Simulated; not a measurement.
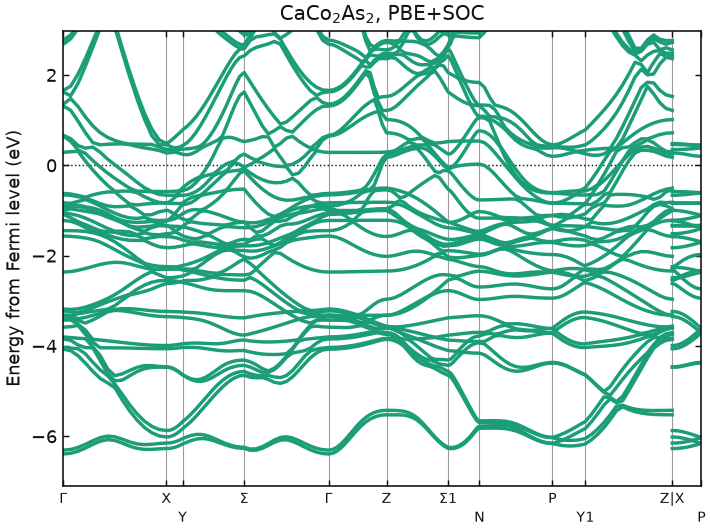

Band structure. Energies are counted from the Fermi level.

### Which Bravais lattice do the labels of the path belong to?

A body-centred tetragonal lattice: the path Γ–X–Y–Σ–Γ–Z–Σ1–N–P–Y1–Z|X–P runs through the special points of its Brillouin zone.

The material is CaCo2As2, space group I4/mmm, 5 atoms in the primitive cell; a = 4.009 Å, c = 10.094 Å (tetragonal axes).

Computed with an electronic-structure code: PBE, built-in PAW, non-collinear spin, ferromagnetic start, spin-orbit coupling, 7×7×7 k mesh, 420 eV cutoff, Fermi-Dirac smearing of 0.05 eV.

### Does this material conduct, going by its bands?

A metal: bands cross the Fermi level along this path.

### Which levels at P lie nearest to the Fermi level?

At P the nearest levels lie 0.61 eV below and 0.20 eV above the Fermi level.

The magnetic state is the one that this start led to; another may lie lower. The run is magnetic, so time reversal doesn't pair the spinor levels. The k mesh is thin for a metal, so its Fermi level is uncertain. The cell is a database's computed one. Bands are joined in order of energy, so crossings between the computed points show as kinks or gaps. In reduced coordinates of the cell that was run, X is (−0.5, 0.5, 0), Y is (−0.5, 0.5, −0.079), Σ is (−0.289, 0.289, −0.289), Z is (0.5, 0.5, −0.5), Σ1 is (0.289, 0.711, −0.711), N is (0, 0.5, −0.5), P is (−0.25, 0.75, −0.25) and Y1 is (0.079, 0.921, −0.5).

Time and hardware: the PBE band structure with spin-orbit coupling behind this (5 atoms in its input) needed 7.2 min (wall time) on 2 threads of Arm Neoverse V2, with a peak memory of 1.7 GiB. Command: `dft run input.yaml --threads 2 --pin off --max-ram 5632MiB --backend cpu --events-out ev --progress --plain --runs-dir out`. The host was shared with other jobs. The program was a development build.
